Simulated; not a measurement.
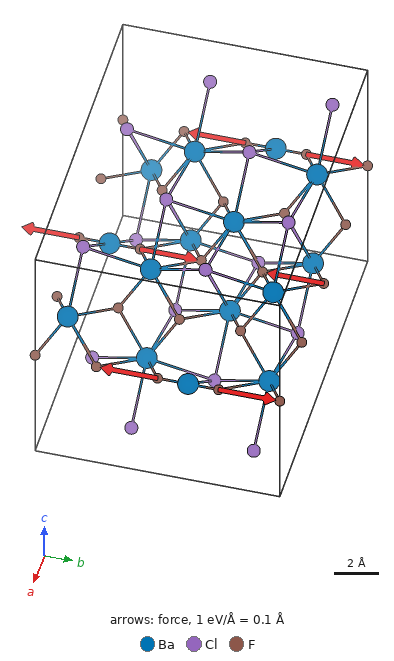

Starting geometry of a defect cell of composition Ba7Cl8F8 (cell charge −2) (started half-way along a vacancy jump, in the symmetry of that start) with the computed forces as red arrows. A ball-and-stick model of the conventional cell (2 times the calculation's cell) (origin shifted), seen from a free direction. Lengths and directions refer to the drawn axes.

The calculation used an electronic-structure code, DFT PBE, scalar-relativistic, plane waves, PAW.

Input file:
```yaml
crystal:
  lattice:
    - [0.0, 8.8631323141, 0.0]
    - [-8.8631323141, 0.0, 0.0]
    - [4.431566157, -4.431566157, 7.3255831242]
  atoms:
    - { symbol: Ba, position: [0.1021012881, 0.3521012881, 0.2042025761] }
    - { symbol: Ba, position: [0.6021012881, 0.8521012881, 0.2042025761] }
    - { symbol: Ba, position: [0.1021012881, 0.8521012881, 0.2042025761] }
    - { symbol: Ba, position: [0.6478987119, 0.8978987119, 0.7957974239] }
    - { symbol: Ba, position: [0.1478987119, 0.8978987119, 0.7957974239] }
    - { symbol: Ba, position: [0.625, 0.375, 1.0] }
    - { symbol: Ba, position: [0.1478987119, 0.3978987119, 0.7957974239] }
    - { symbol: Cl, position: [0.8234158125, 0.5734158125, 0.646831625] }
    - { symbol: Cl, position: [0.3234158125, 0.5734158125, 0.646831625] }
    - { symbol: Cl, position: [0.8234158125, 0.0734158125, 0.646831625] }
    - { symbol: Cl, position: [0.3234158125, 0.0734158125, 0.646831625] }
    - { symbol: Cl, position: [0.4265841875, 0.1765841875, 0.353168375] }
    - { symbol: Cl, position: [0.9265841875, 0.1765841875, 0.353168375] }
    - { symbol: Cl, position: [0.4265841875, 0.6765841875, 0.353168375] }
    - { symbol: Cl, position: [0.9265841875, 0.6765841875, 0.353168375] }
    - { symbol: F, position: [0.5, 0.0, 0.0] }
    - { symbol: F, position: [0.0, 0.0, 0.0] }
    - { symbol: F, position: [0.5, 0.5, 0.0] }
    - { symbol: F, position: [0.0, 0.5, 0.0] }
    - { symbol: F, position: [0.75, 0.75, 0.0] }
    - { symbol: F, position: [0.25, 0.75, 0.0] }
    - { symbol: F, position: [0.75, 0.25, 0.0] }
    - { symbol: F, position: [0.25, 0.25, 0.0] }
total_charge: -2
basis:
  ecutwfc: 420
kpoints:
  mp_grid: { grid: [4, 4, 4] }
hamiltonian:
  xc: pbe
scf:
  occupations: { method: gaussian, width: 0.05 }
output:
  forces: true
  stress: true
  eigenvalues: true
  write_density: true
  write_potential: true
  elf: true
  volumetric_format: npy
relax:
  adjacent_minimum: "off"
  f_tol: 0.02
  max_steps: 60
  escape_saddle: false
```

Command:
```bash
dft run input.yaml --threads 4 --pin off --max-ram 9216MiB --backend cpu --events-out ev --progress --plain --runs-dir out
```

### Is this structure relaxed? If not, where do the atoms go?

It isn't relaxed: the largest force vector, on F atoms, is 29.73 eV/Å. The final displacements follow the starting forces only in part (cosine between the two patterns 0.80). The energy falls by 17.417 eV per cell of the calculation in 7 geometry steps. The largest force component goes from 21 to 0.0053 eV/Å. The largest moves, 0.78 Å, are those of F18 and F22. F22 goes along −b. By element the largest moves are F 0.78 Å, Ba 0.35 Å, Cl 0.20 Å. The lattice vectors keep their values. Among the contacts that change: Ba6–F18 1.567 → 2.350 Å, Ba1–Cl15 3.318 → 3.587 Å, Ba1–Cl12 3.318 → 3.067 Å, Ba1–Cl10 4.083 → 4.218 Å. Bond angles that change, for instance: Ba2–F18–Ba7 108.2° → 129.9°, Ba2–F18–Ba6 125.9° → 115.1°, Ba1–Cl9–Ba5 109.2° → 119.0°.

Limits of the set-up: the cell is charged, on a uniform background, and energies carry no finite-size correction.

Run time: the PBE relaxation behind this (23 atoms in its input) took 5.7 min of wall time on 4 threads (processor not recorded). The program was a development build.
